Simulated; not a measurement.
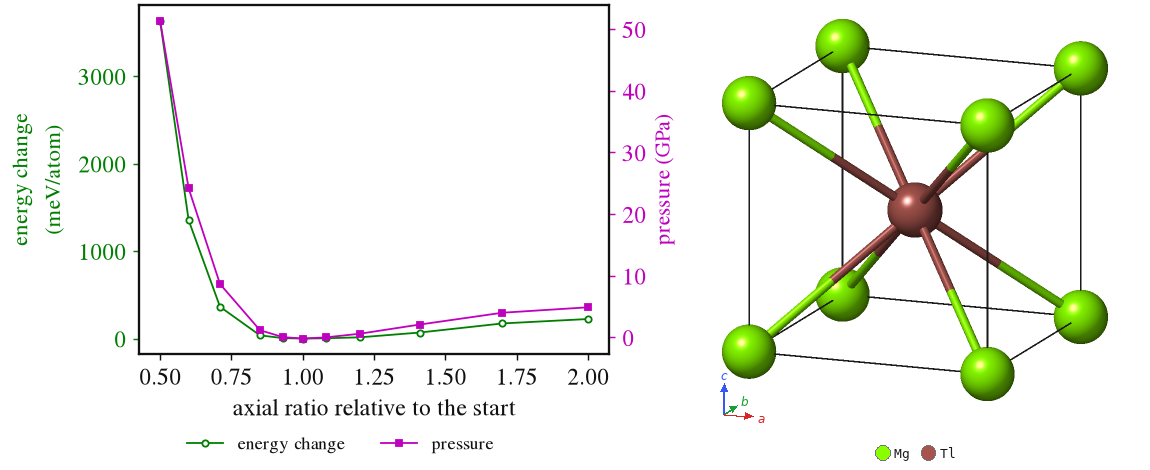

The plot gives the computed energy change and pressure against relative axial ratio for MgTl, space group Pm-3m (No. 221). The cell is drawn beside the plot.

Starting cell:
```xyz
2
Lattice="3.6350 0.0000 0.0000 0.0000 3.6350 0.0000 0.0000 0.0000 3.6350" Properties=species:S:1:pos:R:3 pbc="T T T"
Mg    0.0000    0.0000    0.0000
Tl    1.8175    1.8175    1.8175
```

Computed with an electronic-structure code: deformation of a crystal at fixed volume, lengths along the axis scaled against those across it, fractional coordinates fixed, by plane-wave density functional theory with PAW datasets, free energies less that of the undisturbed cell, pressure positive in compression; scalar-relativistic. Level: r2SCAN, no spin polarisation.

```json
{"setting": "wave cutoff", "value": "500 eV"}
{"setting": "k mesh", "value": "14×14×14"}
{"setting": "occupations", "value": "Gaussian"}
{"setting": "smearing width", "value": "0.15 eV"}
{"setting": "k shift", "value": "(0, 0, 0) (mesh steps)"}
{"setting": "start", "value": "as given"}
{"setting": "path", "value": "trigonal"}
{"setting": "axis direction", "value": "(0.5774, 0.5774, 0.5774) (Cartesian unit vector)"}
```

> At which relative axial ratio is the energy change least?

The lowest computed point is at relative axial ratio 1.00 (0 meV/atom).

> What does the pressure do across the range?

It goes from 51.3 GPa at relative axial ratio 0.50 to 4.9 GPa at 2.00, not monotonically, with a low of −0.2 GPa at 1.00, and changes sign near 0.94 and 1.08.

Limits of the calculation: reference crystal is not relaxed.

Timing: 11 of the runs behind this (r2SCAN single point; inputs of 2 atoms) needed 6.5 to 24 s of wall time each (median 18 s), on one thread of Arm Neoverse V1 or virtual AMD Turin (Zen 5). Launch command: `dft run input.yaml --threads 1 --pin off --max-ram 2560MiB --backend cpu --events-out ev --progress --plain --runs-dir out`. The hosts were shared with other jobs. The program was a development build.
